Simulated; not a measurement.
System: Ta₂Si, space group I4/mcm (No. 140).

Structure:
```xyz
6
Lattice="-3.0684 3.0684 2.5199 3.0684 -3.0684 2.5199 3.0684 3.0684 -2.5199" Properties=species:S:1:pos:R:3 pbc="T T T"
Ta    2.0677    1.0007    2.5199
Ta   -1.0007    2.0677    2.5199
Ta    1.0007    2.0677    0.0000
Ta    4.0691    1.0007    0.0000
Si    0.0000    0.0000    1.2599
Si    0.0000    0.0000    3.7798
```

Displacement pattern for amplitude 1 (x, y, z for each atom, in the order of the cell):
| atom | x | y | z |
| --- | --- | --- | --- |
| Ta1 | 0.00 | 0.00 | 1.00 |
| Ta2 | 0.00 | 0.00 | −1.00 |
| Ta3 | 0.00 | 0.00 | 1.00 |
| Ta4 | 0.00 | 0.00 | −1.00 |
| Si5 | 0.00 | 0.00 | 0.00 |
| Si6 | 0.00 | 0.00 | 0.00 |

Computed with an electronic-structure code: a normal mode of the cell frozen into a crystal at growing amplitude, by plane-wave density functional theory with PAW datasets, free energies less that of the undisturbed cell; scalar-relativistic. Level: PBEsol, no spin polarisation.

wave cutoff 420 eV; k mesh 12×12×12; occupations Gaussian; smearing width 0.15 eV; k shift (0, 0, 0) (mesh steps); start relaxed.

The points at mode amplitude −0.225, −0.075, 0.15 and 0.3 follow from computed ones by symmetry.

Describe the result: the energy change and force along the mode against mode amplitude. The mode amplitude takes the values −0.3000, −0.2250, −0.1500, −0.0750, 0.0000, 0.0375, 0.0750, 0.1125, 0.1500, 0.1875, 0.2250, 0.2625, 0.3000 Å.

The energy rises on both sides of the starting structure, which is therefore the lowest of these points. The energy change is 2747.2 meV/cell at mode amplitude −0.3000 Å and 2747.2 meV/cell at 0.3000 Å; the lowest computed point is at mode amplitude 0.0000 Å (0.0 meV/cell). The force along the mode falls from 16.8 eV/Å at mode amplitude −0.3000 Å to −16.8 eV/Å at 0.3000 Å, and changes sign near 0.000 Å. The harmonic force constant k (E = k x²/2 near the start) is 67.2 eV/Å².

```
mode amplitude, largest move (Å)  energy change (meV/cell)  force along the mode (eV/Å)
                         -0.3000                    2747.2                         16.8
                         -0.2250                    1607.8                         13.5
                         -0.1500                     737.3                          9.6
                         -0.0750                     187.5                          5.0
                          0.0000                       0.0                          0.0
                          0.0375                      47.0                         -2.5
                          0.0750                     187.5                         -5.0
                          0.1125                     419.0                         -7.4
                          0.1500                     737.3                         -9.6
                          0.1875                    1135.8                        -11.6
                          0.2250                    1607.8                        -13.5
                          0.2625                    2146.4                        -15.2
                          0.3000                    2747.2                        -16.8
```

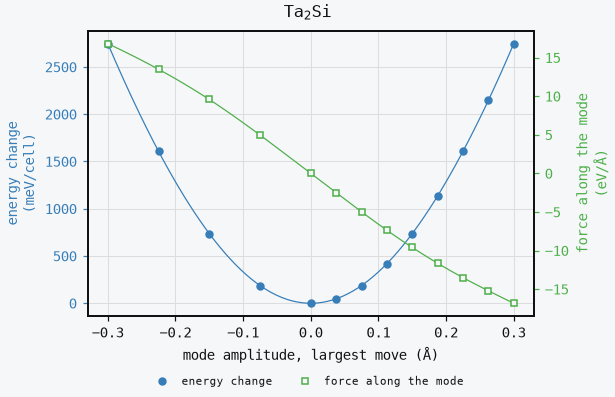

Timing: 9 of the runs behind this (PBEsol single point; inputs of 6 atoms) took 4.5 to 7.7 s of wall time each (median 6.5 s), on 2 threads of AMD EPYC 9R45 (Zen 5). Launch command: `dft run input.yaml --threads 2 --pin off --max-ram 5120MiB --backend cpu --events-out ev --progress --plain --runs-dir out`. The hosts were shared, so the times are rough. The program was a development build.
